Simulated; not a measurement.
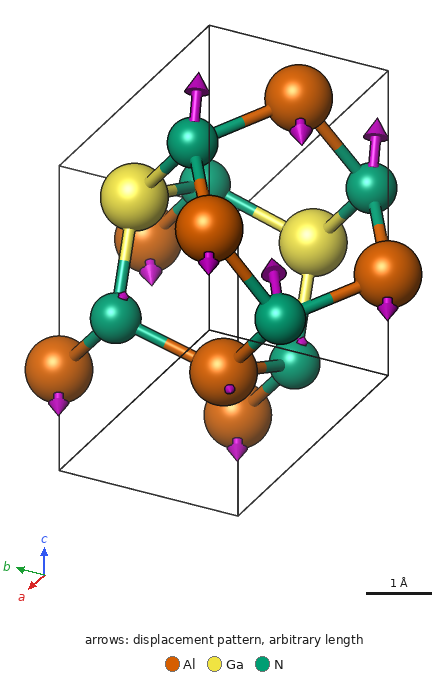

Normal modes of solid Al3GaN4, space group Pm (No. 6), at the zone centre. The optical levels lie at 171, 197, 221, 244, 307, 350, 415, 487, 511, 578, 591, 600, 630, 640, 646, 652, 667 (×2), 703, 709, 725 cm⁻¹. One mode is drawn. The purple arrows give the relative displacements of the atoms. Style: ball-and-stick. Shown: the cell of the calculation, from a free direction.

Level of theory: DFT PBEsol, scalar-relativistic, plane waves, PAW. Set-up: plane-wave cutoff 420 eV; k-point mesh 6 × 8 × 4; occupations gaussian; smearing width 0.05 eV; no spin polarisation.

Frequencies are those without the non-analytic (LO–TO) term.

Which of these frequencies is the drawn mode's?

The level at 646 cm⁻¹. This is the A′ mode, optical level 15 of 20, counted from below, infrared- and Raman-active by symmetry. The Ga atoms hardly move; it stretches the Al–N bonds (1.90 Å); the kinetic energy is shared as N 69 %, Al 31 %.

Time and hardware: the PBEsol phonon run behind this took 86 s of wall time on 2 threads of AMD EPYC 9R45 (Zen 5), with a peak memory of 0.6 GiB. The host was shared, so the time is rough. The program was a development build.
